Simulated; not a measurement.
System: wurtzite InAs, space group P6_3mc, 4 atoms in the cell.

```cif
data_structure
_symmetry_space_group_name_H-M 'P6_3mc'
_symmetry_Int_Tables_number 186
_cell_length_a 4.3114
_cell_length_b 4.3114
_cell_length_c 7.0888
_cell_angle_alpha 90.000
_cell_angle_beta 90.000
_cell_angle_gamma 120.000
_cell_volume 114.11
loop_
_atom_site_label
_atom_site_type_symbol
_atom_site_symmetry_multiplicity
_atom_site_Wyckoff_symbol
_atom_site_fract_x
_atom_site_fract_y
_atom_site_fract_z
_atom_site_occupancy
In1 In 2 b 0.33333 0.66667 0.00059 1
As1 As 2 b 0.33333 0.66667 0.37491 1
```

Level of theory: r2SCAN, all-electron LAPW, no spin polarisation, no spin-orbit coupling, 7×7×4 k mesh.

Predict the main features of the band structure. The path is Γ–M–K–Γ–A–L–H–A.

A semiconductor. The gap along this path is 0.13 eV and direct: both edges lie at Γ. Two bands meet at the valence-band top at Γ: it is doubly degenerate (spin aside). The next level lies only 0.13 eV lower. The top valence band spans 2.3 eV and the lowest conduction band 3.2 eV. The direct gaps are 3.44 eV at L, 0.13 eV at Γ and 3.93 eV at H.

Spin-orbit coupling is left out, which matters for In and As. LDA, GGA and most meta-GGA functionals understate gaps. The usual form of InAs is zincblende.

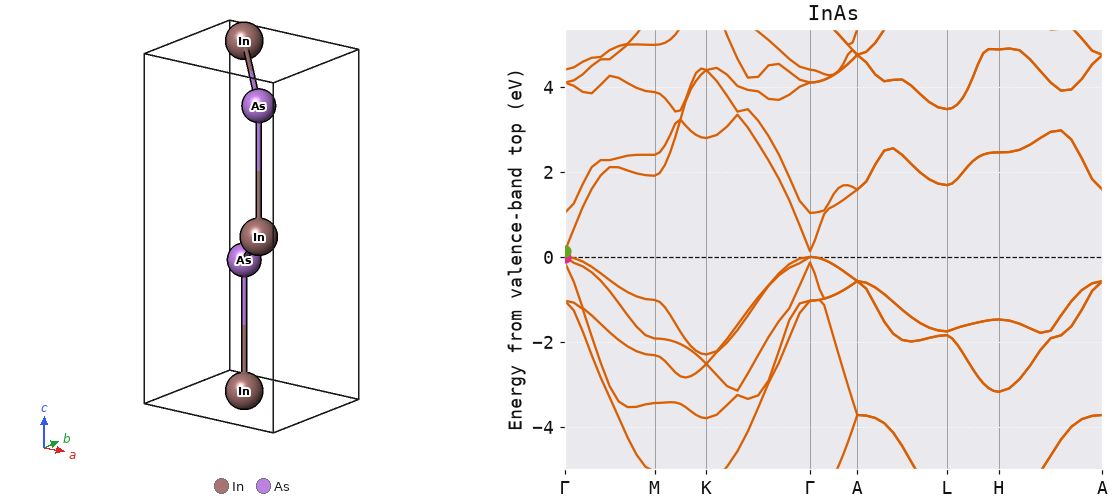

Band structure, beside the structure. Energies are counted from the top of the valence band. The path runs straight from each named point to the next.

Cost: the r2SCAN band structure behind this (4 atoms in its input) took 21 s (wall time) on 2 threads of Intel Xeon 6975P-C (Granite Rapids), with a peak memory of 0.62 GiB. Launch command: `dft run input.yaml --threads 2 --pin off --max-ram 8192MiB --backend cpu --events-out ev --progress --plain --runs-dir out`. The host was shared, so the time is rough. The program was a development build.
